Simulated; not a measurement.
B$_{16}$N$_{17}$ (cell charge −2, with a compensating background) (cell with a defect)

Input

```
crystal:
  lattice:
    - [-5.0122276274, 2.8938109699, 3.2948837584]
    - [0.0, -5.7876219398, 3.2948837584]
    - [5.0122276274, 2.8938109699, 3.2948837584]
  atoms:
    - { symbol: B, position: [0.253435663, 0.751754474, 1.0043140742] }
    - { symbol: B, position: [0.5087439688, 0.5095229812, 1.0087175949] }
    - { symbol: B, position: [0.7509276134, 0.254142411, 1.0042609116] }
    - { symbol: B, position: [1.0036234154, 0.751754909, 0.2541263026] }
    - { symbol: B, position: [0.9979319679, 0.9987058059, 0.9986223421] }
    - { symbol: B, position: [0.2573911431, 0.493324792, 0.2562005927], spin: 0.111 }
    - { symbol: B, position: [0.4951347379, 0.2589145232, 0.2588348471] }
    - { symbol: B, position: [0.7691847992, 0.7655625091, 0.5182699672], spin: 0.111 }
    - { symbol: B, position: [0.7509317761, 1.0043440561, 0.2540792273] }
    - { symbol: B, position: [1.0080328502, 0.5095335442, 0.5094470717] }
    - { symbol: B, position: [0.2581514018, 0.258924536, 0.4958381376] }
    - { symbol: B, position: [0.5101350087, 0.7606624814, 0.7699661528], spin: 0.111 }
    - { symbol: B, position: [0.5087061808, 1.008760689, 0.5093994683] }
    - { symbol: B, position: [0.7600294354, 0.5151983382, 0.7638980639], spin: 0.111 }
    - { symbol: B, position: [1.003575566, 0.2541457484, 0.7516224113] }
    - { symbol: B, position: [0.2533915616, 1.0043498428, 0.7516289907] }
    - { symbol: "N", position: [0.5877240308, 0.0884849225, 0.3399628386] }
    - { symbol: "N", position: [0.8388416437, 0.8396230543, 0.3398087167] }
    - { symbol: "N", position: [0.0877740425, 0.5885587912, 0.3400286652] }
    - { symbol: "N", position: [0.3392721931, 0.0884873233, 0.5884212465] }
    - { symbol: "N", position: [0.2545993178, 0.2602074297, 0.2523735045], spin: 0.111 }
    - { symbol: "N", position: [0.5955520671, 0.8506947395, 0.5967542469], spin: 0.111 }
    - { symbol: "N", position: [0.8509819863, 0.5964163811, 0.6005976889], spin: 0.111 }
    - { symbol: "N", position: [0.0802700257, 0.0810385633, 0.8302412063] }
    - { symbol: "N", position: [0.0877309531, 0.3400574382, 0.5884358278] }
    - { symbol: "N", position: [0.3391196386, 0.8396248978, 0.8395340838] }
    - { symbol: "N", position: [0.600325393, 0.5987267531, 0.8490973188], spin: 0.111 }
    - { symbol: "N", position: [0.8295455644, 0.081033995, 0.0809576641] }
    - { symbol: "N", position: [0.8388192311, 0.3398429563, 0.8395098892] }
    - { symbol: "N", position: [0.0802980755, 0.8303578229, 0.0809882159] }
    - { symbol: "N", position: [0.339327121, 0.5885496156, 0.0884584355] }
    - { symbol: "N", position: [0.5877332433, 0.3400480773, 0.0884103796] }
    - { symbol: "N", position: [0.4161402719, 0.4161952217, 0.4222984408], spin: 0.111 }
  host:
    lattice:
      - [1.2530569068, 0.7234527425, 3.2948837584]
      - [-1.2530569068, 0.7234527425, 3.2948837584]
      - [0.0, -1.446905485, 3.2948837584]
    atoms:
      - { symbol: B, position: [0.9996975441, 0.9996975441, 0.9996975441] }
      - { symbol: "N", position: [0.3327354559, 0.3327354559, 0.3327354559] }
total_charge: -2
basis:
  ecutwfc: 420
  xc_grid: 2
kpoints:
  mp_grid: { grid: [2, 2, 2], shift: [0.5, 0.5, 0.5] }
hamiltonian:
  xc: pbe
  dispersion: d3bj
scf:
  occupations: { method: gaussian, width: 0.01 }
output:
  forces: true
  stress: false
  eigenvalues: true
  populations: true
  charged_corrections:
    defect_position: [0.515625, 0.546875, 0.5]
    epsilon: [[6.5997, 0.0, 0.0], [0.0, 6.5997, 0.0], [0.0, 0.0, 3.0904]]
  write_density: true
  write_potential: true
  elf: true
  volumetric_format: npy
magnetization:
  spin_polarized: true
relax:
  adjacent_minimum: "off"
  f_tol: 0.025
  max_steps: 45
```

Run with:

```sh
dft run input.yaml --threads 4 --pin off --max-ram 10240MiB --backend cpu --events-out ev --progress --plain --runs-dir out
```

The fields are those of the run's last geometry, not of the input's.

Spin-polarised.

All numbers below come from DFT PBE+D3(BJ), scalar-relativistic, plane waves, PAW.

In a PAW calculation such maps are meaningful between the atoms, not at the nuclei.

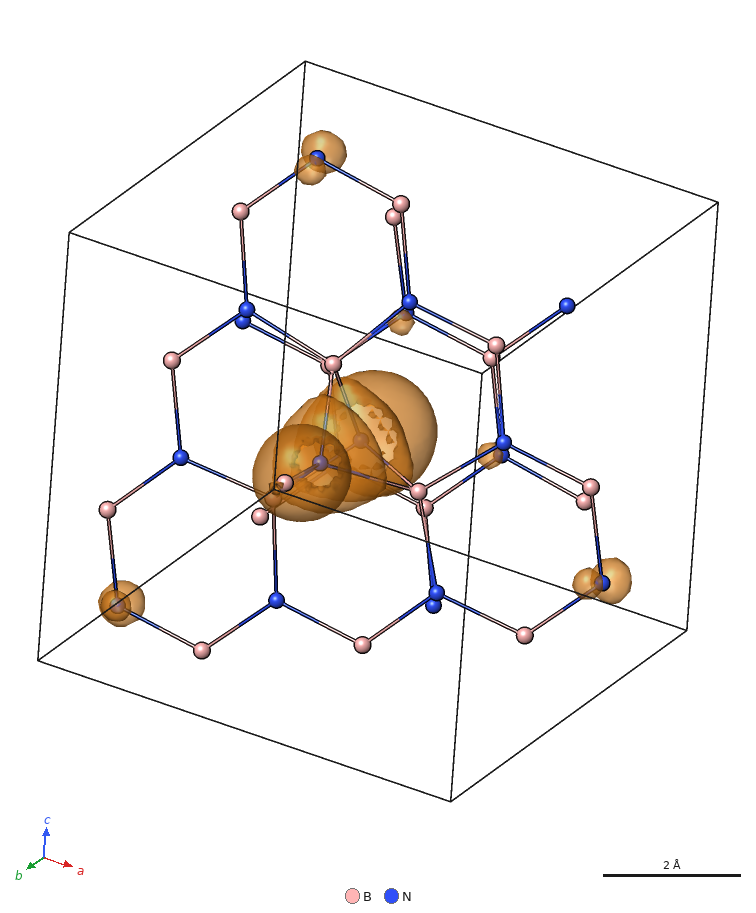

Figure 1. Isosurface of the magnetisation density (up minus down) at +0.02 e/Å³ (orange), seen at an oblique angle. Sticks mark near contacts.

**Which atoms carry the moments, and with what signs?**

The largest spin moments sit on N: +0.3 μB in one cell of 33 atoms: with much of the spin spread outside that site. The cell of the calculation (33 atoms) carries 1.0 μB of net spin moment.

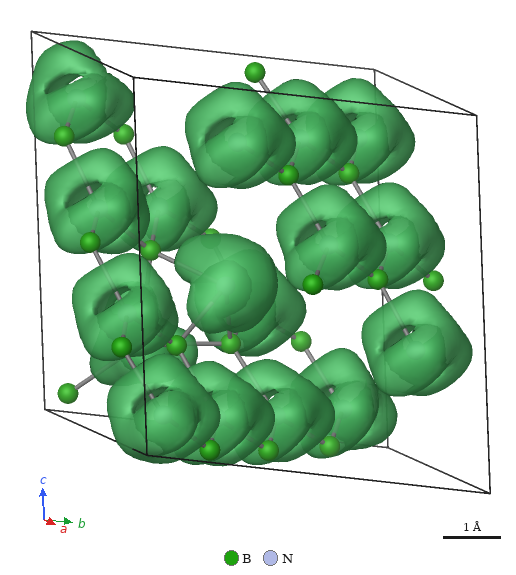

Figure 2. Isosurface of the ELF at 0.75 (green), seen slightly off an axis. Core shells and regions of very low density are left out. Sticks mark near contacts.

**Describe the localisation domains.**

At this value the surface marks out 17 regions on N in which the atom's valence shell and bonds are merged, counted in one cell of 33 atoms. Regions shared between cells count once.


B–N (1.44 Å): the ELF peaks at about 0.90 between the atoms: a polar covalent bond. B–N (1.52 Å): the ELF peaks at about 0.95 between the atoms: a shared but strongly polarised pair.

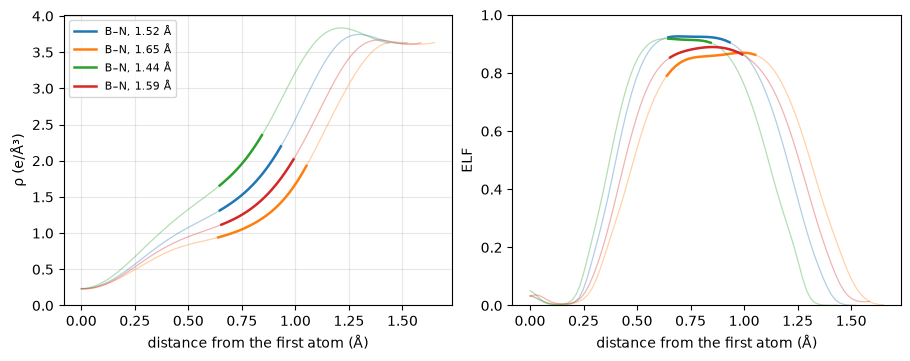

Figure 3. Valence charge density (pseudo) and ELF along straight lines between neighbouring atoms. Thin, pale parts lie inside the atomic spheres.

**What can be read from the curves?**

B–N (1.52 Å): the density is about 1.6 e/Å³ at the midpoint; the ELF peaks at about 0.95 between the atoms, as expected for a shared but strongly polarised pair.
B–N (1.65 Å): the density is about 1.2 e/Å³ at the midpoint; the ELF peaks at about 0.85 between the atoms, as expected for a shared but strongly polarised pair.
B–N (1.44 Å): ρ is about 1.9 e/Å³ halfway; the ELF peaks at about 0.90 between the atoms (a polar covalent bond).
B–N (1.59 Å): ρ is about 1.3 e/Å³ halfway; the ELF peaks at about 0.90 between the atoms (a shared but strongly polarised pair).

**Metal or insulator at this level of theory?**

It is gapped, with a Kohn–Sham gap of 0.97 eV at the computed k-points (the band edges may lie off the mesh, which would make the gap smaller).

Run time: the PBE+D3(BJ) relaxation behind this (33 atoms in its input) needed 98 s of wall time on 4 threads of Arm Neoverse V2, with a peak memory of 0.91 GiB. The machine was shared, and the program was a development build.
